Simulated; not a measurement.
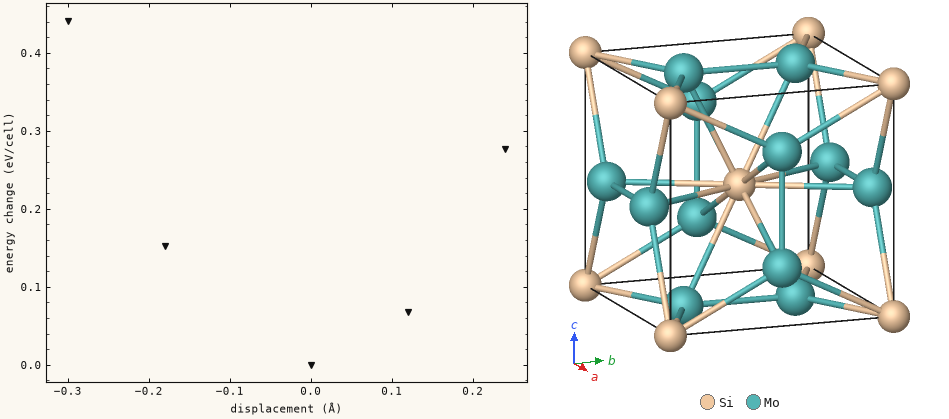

Plotted: energy change against displacement for SiMo₃, space group Pm-3n (No. 223). The cell is drawn beside the plot.

The given structure:
```xyz
8
Lattice="4.9065 0.0000 0.0000 0.0000 4.9065 0.0000 0.0000 0.0000 4.9065" Properties=species:S:1:pos:R:3 pbc="T T T"
Si    0.0000    0.0000    0.0000
Si    2.4532    2.4532    2.4532
Mo    1.2266    0.0000    2.4532
Mo    2.4532    3.6798    0.0000
Mo    3.6798    0.0000    2.4532
Mo    2.4532    1.2266    0.0000
Mo    0.0000    2.4532    3.6798
Mo    0.0000    2.4532    1.2266
```

Calculation: one atom of a crystal moved along a line, all else fixed, by plane-wave density functional theory with PAW datasets, free energies less that of the undisturbed cell, pressure positive in compression; scalar-relativistic. Level: PBE, no spin polarisation.

- wave cutoff: 420 eV
- k mesh: 8×8×8
- occupations: Gaussian
- smearing width: 0.15 eV
- k shift: (0, 0, 0) (mesh steps)
- start: relaxed
- moved atom: 1
- direction: (0, 0, 1) (Cartesian unit vector)

From this curve and the settings, what does the calculation give for the force along the direction (sum over moved atoms) and pressure at the same points?

The force along the direction (sum over moved atoms) falls from 3.12 eV/Å at displacement −0.30 Å to −2.39 eV/Å at 0.24 Å, and changes sign near 0.00 Å. The pressure goes from 1.966 GPa at displacement −0.30 Å to 1.258 GPa at 0.24 Å, not monotonically, with a low of 0.024 GPa at 0.00 Å.

| displacement (Å) | force along the direction (sum over moved atoms) (eV/Å) | pressure (GPa) |
| --- | --- | --- |
| −0.30 | 3.12 | 1.966 |
| −0.18 | 1.73 | 0.714 |
| 0.00 | 0.00 | 0.024 |
| 0.12 | −1.13 | 0.329 |
| 0.24 | −2.39 | 1.258 |

Cost: 5 of the runs behind this (PBE single point; inputs of 8 atoms) took 17 to 94 s of wall time each (median 78 s), on 2 threads of AMD EPYC (Zen 3). Launch command: `dft run input.yaml --threads 2 --pin off --max-ram 5120MiB --backend cpu --events-out ev --progress --plain --runs-dir out`. The hosts were shared, so the times are rough. The program was a development build.
